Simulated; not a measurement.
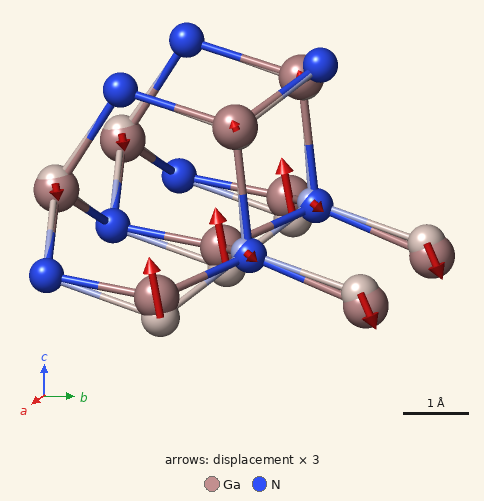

A relaxation of a slab of composition GaN (cut from the P6_3mc phase). The starting structure is drawn faded, the final one solid; red arrows show the displacements, magnified 3 times.

A ball-and-stick model of the atoms within 4.2 Å of the atom that moves most (axes of the 2 × 1 repeat of the cell, outlined in the plane, without the vacuum (origin shifted)), seen slightly off an axis.

Case: (2 0 1) slab, atoms relaxed. The slab is the (2 0 1) face of GaN.

Method: DFT PBEsol, scalar-relativistic, plane waves, PAW. (plane-wave cutoff 420 eV; k-point mesh 8 × 3 × 1; occupations gaussian; smearing width 0.05 eV; no spin polarisation; dipole correction; atoms relaxed in a fixed cell; force threshold 0.02 eV/Å; at most 60 steps)

> Atoms of which element are displaced furthest, and by how much?

Gallium: up to 0.33 Å, against 0.20 Å for nitrogen.

> What happened in the run?

The largest move relative to the structure's centre is that of a Ga atom, 0.33 Å at 11° to the normal (+c side). Largest moves by element: Ga 0.33 Å, N 0.20 Å. The cell doesn't change. Among the contacts that change: Ga–N 1.953 → 1.816 Å, Ga–N 1.946 → 2.057 Å, Ga–N 1.953 → 2.012 Å, Ga–N 1.946 → 1.891 Å. Bond angles that change, for instance: Ga–N–Ga 109.7° → 97.2°, N–Ga–N 109.2° → 119.5°, Ga–N–Ga 109.2° → 115.5°. The energy falls by 2.124 eV per cell of the calculation in 5 accepted moves (8 points after the start). The largest force component goes from 2.3 to 0.0069 eV/Å. The line search rejected the trial steps at points 4, 6 of the run, counted from 0. 1 step only repeated the SCF at the same geometry. The run took 10 min on 4 threads of Intel(R) Xeon(R) 6975P-C (Granite Rapids), on a shared host, peak memory 4.2 GiB.
